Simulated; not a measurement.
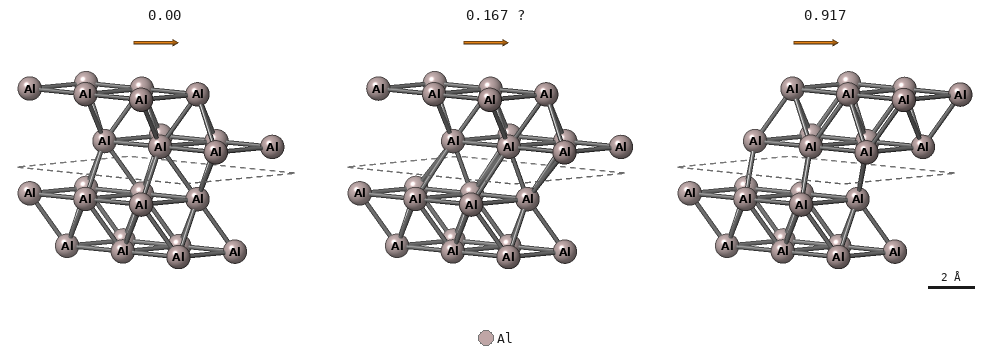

A scan of a crystal of Al (P6_3/mmc): the crystal above a cut along the (0 0 1) plane of the conventional cell (between a plane of Al below and one of Al above, 2.33 Å apart) is slid rigidly by fractions of an in-plane lattice vector 4.91 Å long (a generalised stacking fault). One cut stands in each cell, which starts 18.6 Å high; nothing is relaxed, and the dashed outline marks the cut, the arrow on top the direction of slip. A ball-and-stick model of the layers on both sides of the cut, seen from the side, nearly along the cut plane.

Level of theory: DFT PBEsol, scalar-relativistic, plane waves, PAW. (plane-wave cutoff 420 eV; k-point mesh 19 × 19 × 3; occupations gaussian; smearing width 0.15 eV; no spin polarisation). Energies (free energies at the smearing named) are counted from the relaxed crystal.

```json
{"slip (fraction of the lattice vector)": "0.0000", "γ (mJ/m²)": "0"}
{"slip (fraction of the lattice vector)": "0.0833", "γ (mJ/m²)": "124"}
{"slip (fraction of the lattice vector)": "0.1667", "γ (mJ/m²)": "?"}
{"slip (fraction of the lattice vector)": "0.2500", "γ (mJ/m²)": "1003"}
{"slip (fraction of the lattice vector)": "0.3333", "γ (mJ/m²)": "1230"}
{"slip (fraction of the lattice vector)": "0.4167", "γ (mJ/m²)": "1002"}
{"slip (fraction of the lattice vector)": "0.5000", "γ (mJ/m²)": "523"}
{"slip (fraction of the lattice vector)": "0.5833", "γ (mJ/m²)": "142"}
{"slip (fraction of the lattice vector)": "0.6667", "γ (mJ/m²)": "24"}
{"slip (fraction of the lattice vector)": "0.7500", "γ (mJ/m²)": "88"}
{"slip (fraction of the lattice vector)": "0.8333", "γ (mJ/m²)": "141"}
{"slip (fraction of the lattice vector)": "0.9167", "γ (mJ/m²)": "86"}
```

Estimate the missing energy from the other rows, and compare with the calculation.

Answer. A straight line between the two neighbours gives 564 mJ/m². A cubic through the four nearest rows (0.0000, 0.0833, 0.2500, 0.3333) gives, with Lagrange weights, (−0.1667)(0) + (0.6664)(124) + (0.6672)(1003) + (−0.1669)(1230) = 547 mJ/m². The calculation gives 516 mJ/m², so the cubic is 31 mJ/m² too high and the straight line 48 mJ/m² too high, as the curve bends upwards here.

The whole profile:

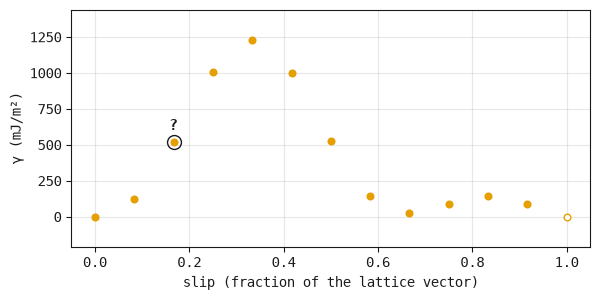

Timing: 11 of the runs behind this (PBEsol single point; inputs of 8 atoms) needed 2.3 to 13 s of wall time each (median 9.9 s), on 2 threads of AMD EPYC 9R45 (Zen 5). Launch command: `dft run input.yaml --threads 2 --pin off --max-ram 5120MiB --backend cpu --events-out ev --progress --plain --runs-dir out`. The hosts were shared, and the program was a development build.
